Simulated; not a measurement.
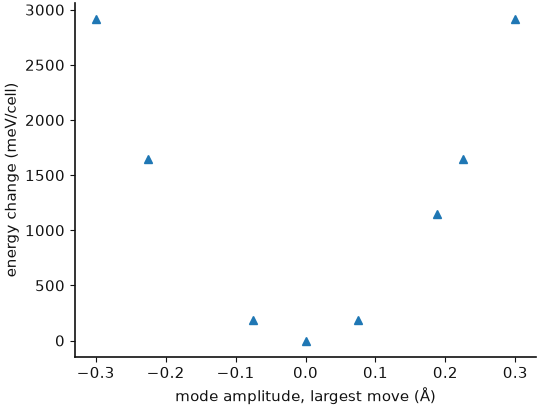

The plot gives the computed energy change against mode amplitude for Cu₂O, space group Pn-3m (No. 224).

Structure:
```yaml
crystal:
  lattice:
    - [4.22235, 0.00000, 0.00000]
    - [0.00000, 4.22235, 0.00000]
    - [0.00000, 0.00000, 4.22235]
  atoms:
    - { symbol: Cu, position: [0.25000, 0.25000, 0.25000] }
    - { symbol: Cu, position: [0.25000, 0.75000, 0.75000] }
    - { symbol: Cu, position: [0.75000, 0.75000, 0.25000] }
    - { symbol: Cu, position: [0.75000, 0.25000, 0.75000] }
    - { symbol: O, position: [0.00000, 0.00000, 0.00000] }
    - { symbol: O, position: [0.50000, 0.50000, 0.50000] }
```

Displacement pattern for amplitude 1 (x, y, z for each atom, in the order of the cell):
```json
{"atom": "Cu1", "x": "-0.11", "y": "-0.13", "z": "-0.11"}
{"atom": "Cu2", "x": "0.11", "y": "-0.13", "z": "-0.11"}
{"atom": "Cu3", "x": "-0.11", "y": "-0.13", "z": "0.11"}
{"atom": "Cu4", "x": "0.11", "y": "-0.13", "z": "0.11"}
{"atom": "O5", "x": "0.00", "y": "1.00", "z": "0.00"}
{"atom": "O6", "x": "0.00", "y": "1.00", "z": "0.00"}
```

Computed with an electronic-structure code: a normal mode of the cell frozen into a crystal at growing amplitude, by plane-wave density functional theory with PAW datasets, free energies less that of the undisturbed cell; scalar-relativistic. Level: PBEsol, no spin polarisation.

| setting | value |
| --- | --- |
| wave cutoff | 420 eV |
| k mesh | 8×8×8 |
| occupations | Gaussian |
| smearing width | 0.05 eV |
| k shift | (0, 0, 0) (mesh steps) |
| start | relaxed |

The points at mode amplitude −0.225, −0.075, 0.15 and 0.3 follow from computed ones by symmetry.

The points at mode amplitude −0.1500 Å, 0.0375 Å, 0.1125 Å, 0.1500 Å and 0.2625 Å are left out of the plot. What values does the calculation give there?

```json
{"mode amplitude, largest move (Å)": "-0.1500", "energy change (meV/cell)": "732.2"}
{"mode amplitude, largest move (Å)": "0.0375", "energy change (meV/cell)": "45.8"}
{"mode amplitude, largest move (Å)": "0.1125", "energy change (meV/cell)": "412.0"}
{"mode amplitude, largest move (Å)": "0.1500", "energy change (meV/cell)": "732.2"}
{"mode amplitude, largest move (Å)": "0.2625", "energy change (meV/cell)": "2235.8"}
```

Run times: 9 of the runs behind this (PBEsol single point; inputs of 6 atoms) took 8.2 to 16 s of wall time each (median 15 s), on 1 to 2 threads of Arm Neoverse V1 or virtual AMD Turin (Zen 5). Launch command of the longest: `dft run input.yaml --threads 2 --pin off --max-ram 5120MiB --backend cpu --events-out ev --progress --plain --runs-dir out`. The hosts were shared, so the times are rough. The program was a development build.
